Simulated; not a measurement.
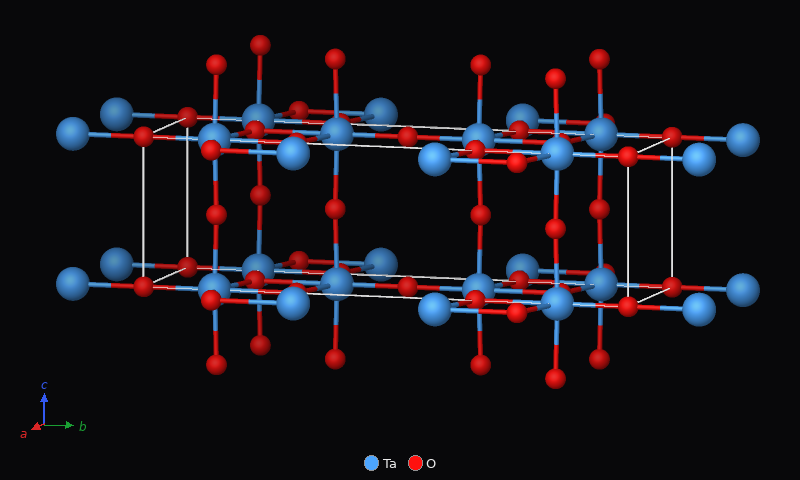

Ball-and-stick model, viewed slightly off an axis. Lines trace the edges of the conventional unit cell. The bonded neighbours beyond the faces are included.

Ta2O5, space group Cmmm (No. 65), a = 3.838 Å, b = 12.903 Å, c = 3.858 Å, α = 90.00°, β = 90.00°, γ = 90.00°. It goes back to a structure listed in the Materials Project. The cell was then strained or its atoms displaced on purpose. It went into a calculation with the program.

This one geometry was computed with an electronic-structure code (DFT, plane waves, PAW) at three levels of theory: r2SCAN, HSE06 and PBE. It was relaxed with r2SCAN and then strained.

> Which level gives the highest pressure at this volume, and what does that say about its equilibrium volume?

Highest: PBE (7.5 GPa), which points to the largest equilibrium volume. Lowest, with the smallest volume: HSE06 (1.2 GPa). Levels within 0.5 GPa of each other can't be told apart.

> How does the band gap change with the level of theory?

PBE: a gap of 2.25 eV, indirect; r2SCAN: a gap of 2.67 eV, indirect; HSE06: a gap of 3.64 eV, indirect.

> Collect the results in a table.

| level | cutoff (eV) | k-mesh of the run's cell | gap (eV) | pressure (GPa) |
| --- | --- | --- | --- | --- |
| r2SCAN | 500 | 8×6×8 | 2.67 | 2.3 |
| HSE06 | 420 | 4×4×4 | 3.64 | 1.2 |
| PBE | 420 | 8×6×8 | 2.25 | 7.5 |

Gaps are taken on the k-mesh, the band path or extra points of each run.

Wall-clock times with 7 atoms in the input: PBE single point, 8.9 s on 2 threads; r2SCAN single point, 26 s on 2 threads; HSE06 single point, 28 s on one NVIDIA H100 GPU, with 2 threads. They ran on 2 threads of AMD EPYC 7R13 (Zen 3), plus one NVIDIA H100 GPU for one of the runs. This isn't a like-for-like benchmark. The hosts were shared, so the times are rough. The program was a development build.
